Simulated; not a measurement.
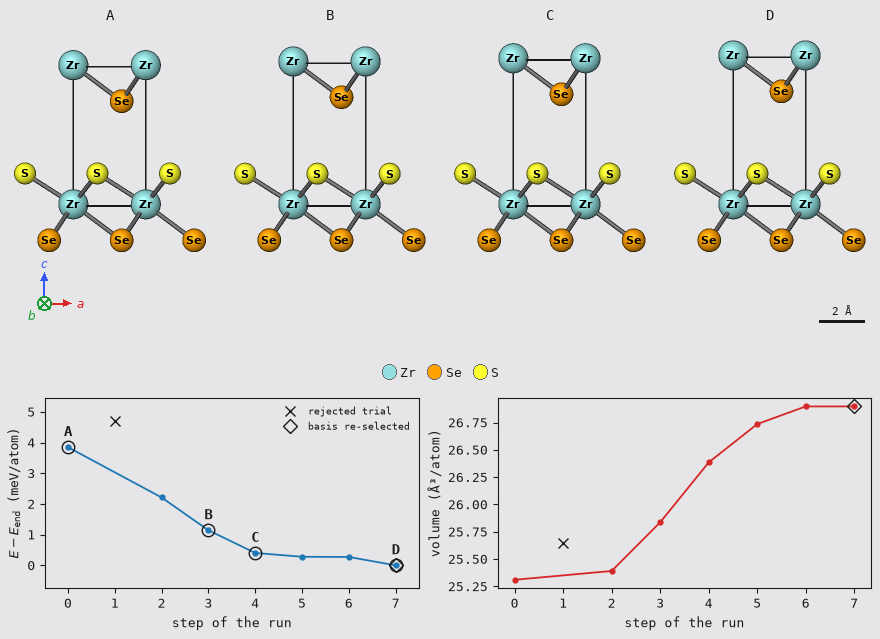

Frames of a relaxation of crystalline ZrSeS (set up in P3m1), marked on the history of the run. Style: ball-and-stick. Shown: the cell of the calculation, along the b axis.

The run lets cell and atoms move.

The calculation used Kohn-Sham DFT of a periodic cell, HSE06, built-in PAW.

The input:
```yaml
crystal:
  lattice:
    - [3.7500238339, 0.0, 0.0]
    - [-1.8750119169, 3.2476159049, 0.0]
    - [0.0, 0.0, 6.2348208942]
  atoms:
    - { symbol: Zr, position: [0.0, 0.0, 0.01250955] }
    - { symbol: Se, position: [0.6666666667, 0.3333333333, 0.75337843] }
    - { symbol: S, position: [0.3333333333, 0.6666666667, 0.23411203] }
hamiltonian:
  xc: hse06
  pseudopotentials: { kind: paw }
kpoints:
  mp_grid: { grid: [6, 6, 4] }
scf:
  occupations: { method: fermi_dirac, width: 0.05 }
output:
  forces: true
  stress: true
  eigenvalues: true
  write_density: true
  write_potential: true
  elf: true
  volumetric_format: npy
relax:
  f_tol: 0.01
  max_steps: 40
  cell: { stress_tol: 0.05 }
```

Describe the path.

Over 5 accepted moves (7 points after the start) the energy falls by 3.8 meV per atom. The largest force component goes from 0.16 to 0.002 eV/Å. The pressure goes from −0.66 to 0.03 GPa. The line search rejected the trial step at point 1 of the run, counted from 0. At 1 point the geometry stayed and the basis and grid were re-selected for the new cell (energy shift of 0.3 meV per atom at most each time). The atom that moves furthest relative to the cell is the Se atom (0.11 Å along +c). Largest moves by element: Se 0.11 Å, S 0.11 Å, Zr 0.01 Å. The volume changes by +6.3 %, with a = b 3.750 → 3.737 Å (−0.3 %), c 6.235 → 6.671 Å (+7.0 %). Some distances before and after: Se–Zr 2.701 → 2.693 Å, S–Zr 2.568 → 2.560 Å. The space group stays P3m1 (No. 156). At step 1 the optimiser overshot: the energy rose above the start, and later steps came back. The run took 2.9 min on 1 × NVIDIA H100 80GB HBM3 with 2 threads of AMD EPYC 7R13 Processor (Zen 3) (shared host), peak memory 3.3 GiB. Energy changes below include the shifts from bases selected anew. From step 0 to 3: the Se atom moves most (0.05 Å), volume +2.1 %, energy −2.7 meV per atom. From step 3 to 4: the Se atom moves most (0.03 Å), volume +2.1 %, energy −0.7 meV per atom. From step 4 to 7: the Se atom moves most (0.03 Å), volume +1.9 %, energy −0.4 meV per atom.

```json
{"step": "0", "E − E(0), meV/atom": "0.00", "largest force component, eV/Å": "0.1582", "pressure, GPa": "-0.66", "volume, Å³/atom": "25.311", "note": ""}
{"step": "1", "E − E(0), meV/atom": "0.86", "largest force component, eV/Å": "0.4015", "pressure, GPa": "1.47", "volume, Å³/atom": "25.651", "note": "rejected"}
{"step": "2", "E − E(0), meV/atom": "-1.64", "largest force component, eV/Å": "0.0304", "pressure, GPa": "0.10", "volume, Å³/atom": "25.391", "note": ""}
{"step": "3", "E − E(0), meV/atom": "-2.71", "largest force component, eV/Å": "0.0618", "pressure, GPa": "0.34", "volume, Å³/atom": "25.837", "note": ""}
{"step": "4", "E − E(0), meV/atom": "-3.45", "largest force component, eV/Å": "0.0153", "pressure, GPa": "0.01", "volume, Å³/atom": "26.385", "note": ""}
{"step": "5", "E − E(0), meV/atom": "-3.57", "largest force component, eV/Å": "0.0028", "pressure, GPa": "0.01", "volume, Å³/atom": "26.736", "note": ""}
{"step": "6", "E − E(0), meV/atom": "-3.58", "largest force component, eV/Å": "0.0023", "pressure, GPa": "0.02", "volume, Å³/atom": "26.898", "note": ""}
{"step": "7", "E − E(0), meV/atom": "-3.85", "largest force component, eV/Å": "0.0020", "pressure, GPa": "0.03", "volume, Å³/atom": "26.898", "note": "same geometry, new basis"}
```

Limits of the set-up: without a dispersion correction the spacing of layers or molecules that only dispersion holds together is unreliable.
